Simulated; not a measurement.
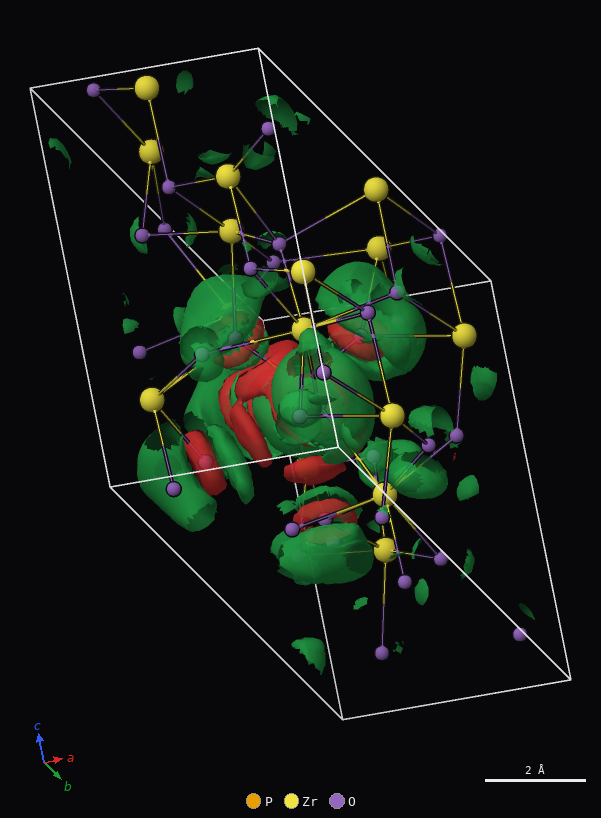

The picture shows: P on a zirconium site in ZrO2 (48-site supercell, charge +1 at the neutral defect's positions). Change of density from the neutral defect, for each electron removed, positive where density is lost: green surfaces at +0.005 and red ones at −0.005 1/Å³, in the supercell (defect at the centre) seen at an oblique angle (the regions close to the nuclei are left out). Cores are masked to 0.8 Å (P), 1.0 Å (Zr) and 0.6 Å (O).

Host space group Pca2_1; k mesh 2×2×2, Gaussian smearing of 0.05 eV; spin-polarised; the charge is compensated by a uniform background, with no correction for the cell's size. The P atom has relaxed 0.6 Å away from where it was put; distances are from its end position. Periodic copies of the defect are only 8.9 Å apart, so its states may overlap. The defect started at one place with small seeded moments; other sites and spin states weren't tried.

Level of theory: DFT PBE, scalar-relativistic, plane waves, PAW.

In a PAW calculation such maps are meaningful between the atoms, not at the nuclei.

> Where does the charge come from or go?

The map is the change of the whole density, so it holds the host's screening as well as the carrier: about 25 % of it stands above the even share that like atoms far from the site hold, and about 25 % lies on the four atoms within 1.7 Å of the site, out of 48. The largest shares are on the P atom at the site (10 %), one O atom 1.6 Å from the site (under 10 %) and one O atom 2.5 Å from the site (under 10 %).
Shares are sums over atomic cells sized by the Bader volumes.
The moment goes from 1.0 to 0.0 μB.
The moment changes by about one μB, so the electron removed is of one spin; this alone doesn't say whether it belongs to the defect or to a host band.

Run times: 5.6 min (charged defect), 22 s (perfect supercell) and 5.5 min (neutral defect), on 4 threads of Arm Neoverse N1, on a shared host.
